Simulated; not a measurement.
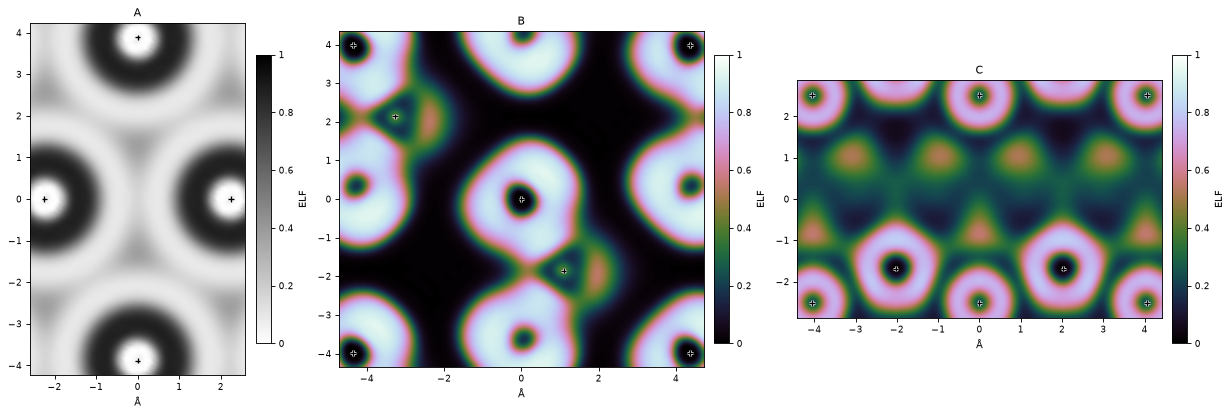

The ELF of 3 systems, each on a plane through atoms (crosses mark nuclei in the plane).

All numbers below come from an electronic-structure code, DFT PBE, scalar-relativistic, plane waves, PAW.

System 1: MoC, the (100) plane of the calculation cell. Space group P-6m2; a cell that goes back to a database of computed crystals (as listed there, or changed since), not necessarily the ambient phase; computed without spin polarisation.

System 2: Ba, the (001) plane of the conventional cell. Space group P-3m1; a generated structure, not necessarily the stable one.

```xyz
5
Lattice="4.4864 0.0000 0.0000 -2.2432 3.8853 0.0000 0.0000 0.0000 18.3406" Properties=species:S:1:pos:R:3 pbc="T T T"
Ba    0.0000    2.5902   16.5082
Ba    2.2432    1.2951    1.8324
Ba    0.0000    2.5902    5.5015
Ba    0.0000    0.0000    9.1703
Ba    2.2432    1.2951   12.8392
```

System 3: SiS2, the (110) plane of the conventional cell. Space group I-42d.

Which map belongs to which system?

Panel A is system 2, Ba: the plane holds Ba. Ba–Ba (4.49 Å): the ELF is about 0.15 at the midpoint: no shared electron pair shows on this line. Panel B is system 3, SiS2: the plane holds Si and S. Si–S (2.15 Å): the ELF peaks at about 0.90 between the atoms, as expected for localised, covalent bonding. Panel C is system 1, MoC: the plane holds Mo and C. Mo–C (2.20 Å): the ELF peaks at about 0.80 in the valence shell of C, 0.7 Å from its nucleus, and is about 0.30 at the midpoint.

Wall time of the runs: PBE cell relaxation (2 runs, 6 to 8 atoms), 24 s to 2.2 min each on 1 to 2 threads; PBE single point (5 atoms), 3.1 min on one thread. They ran on Intel Xeon 6975P-C (Granite Rapids) or Intel Xeon Platinum 8488C (Sapphire Rapids). The times give a sense of scale, and aren't a controlled comparison. The hosts were shared, and the program was a development build.
